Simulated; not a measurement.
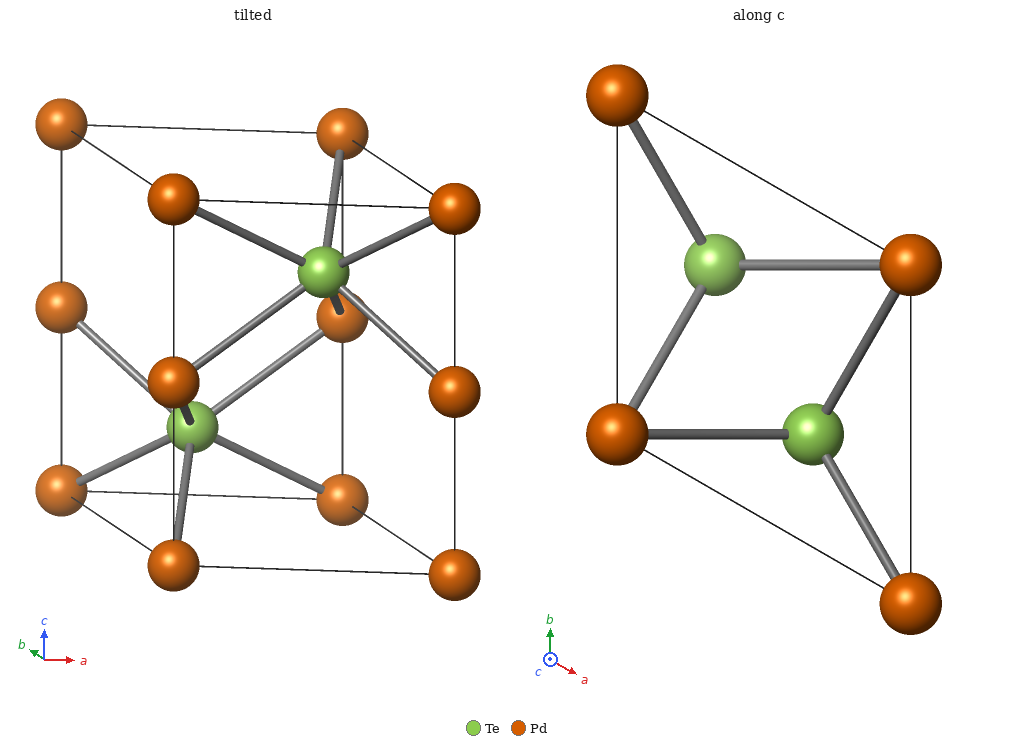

Drawn in the ball-and-stick manner and seen slightly off an axis and along the c axis. The parallelepiped is the conventional unit cell.

Q: Work out the formula from the picture.

A: TePd. The cell holds 2 Te, 2 Pd, counting shared atoms by their share.

Q: Identify the Bravais lattice.

A: Primitive hexagonal.

Q: Name the space group.

A: P6_3/mmc (No. 194), with Te on 2c and Pd on 2a.

Q: To which structure type does it belong?

A: Nickel arsenide (NiAs) type.

Q: In how many dimensions do the bonds extend?

A: The bonds build a three-dimensional framework.

The starting point was a structure as deposited in the Crystallography Open Database. Earlier steps of the study may have refined or changed the cell and positions. The program was used for an electronic-structure calculation on it.

The PBEsol single point behind this (4 atoms in its input) took 86 s (wall time) on one thread of Arm Neoverse V1, with a peak memory of 0.75 GiB. The host was shared, and the program was a development build.
